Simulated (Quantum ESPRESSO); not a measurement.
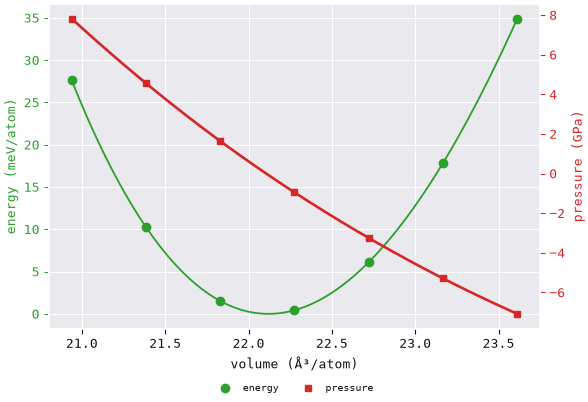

Plotted: energy and pressure against volume for TePt, space group P6_3/mmc (No. 194).

Structure:
```yaml
crystal:
  lattice:
    - [4.26288, 0.00000, 0.00000]
    - [-2.13144, 3.69176, 0.00000]
    - [0.00000, 0.00000, 5.66177]
  atoms:
    - { symbol: Pt, position: [0.00000, 0.00000, 0.00000] }
    - { symbol: Pt, position: [0.00000, 0.00000, 0.50000] }
    - { symbol: Te, position: [0.33333, 0.66667, 0.25000] }
    - { symbol: Te, position: [0.66667, 0.33333, 0.75000] }
```

Calculation (Quantum ESPRESSO 7.5): plane-wave DFT, no spin polarisation; energies at scaled volumes of the given cell, shape and fractions fixed, counted from the fit's minimum, third-order Birch-Murnaghan fit. Level: r2SCAN.

k mesh 3×3×2; occupations Fermi–Dirac; smearing width 0.05 eV; potentials SG15 PBE 1.2; wave cutoff 952.4 eV; density cutoff 3810 eV.

> Give the fitted equation-of-state parameters.

A third-order Birch–Murnaghan fit gives V0 = 22.12 Å³/atom, B0 = 126 GPa and B′ = 4.9.

> What does the pressure do across the range?

It falls from 7.82 GPa at volume 20.94 Å³/atom to −7.08 GPa at 23.61 Å³/atom, and changes sign near 22.11 Å³/atom.

Note: coarse k mesh; potentials made for another functional; spin-orbit coupling left out, heavy elements; the atomic fractions, and in a volume scan the shape, are frozen while scaling, which makes layered, chain and framework solids too stiff.

The computed values:

| volume (Å³/atom) | energy (meV/atom) | pressure (GPa) |
| --- | --- | --- |
| 20.94 | 27.62 | 7.82 |
| 21.38 | 10.27 | 4.56 |
| 21.83 | 1.53 | 1.64 |
| 22.28 | 0.42 | −0.95 |
| 22.72 | 6.12 | −3.25 |
| 23.17 | 17.84 | −5.29 |
| 23.61 | 34.90 | −7.08 |

Run time: the r2SCAN equation of state behind this (4 atoms in its input) took 11 min of wall time on 2 MPI ranks of Arm Neoverse V2. Launch command: `OMP_NUM_THREADS=1 mpirun -n 2 pw.x -in pw.in > pw.out`. The host was shared with other jobs.
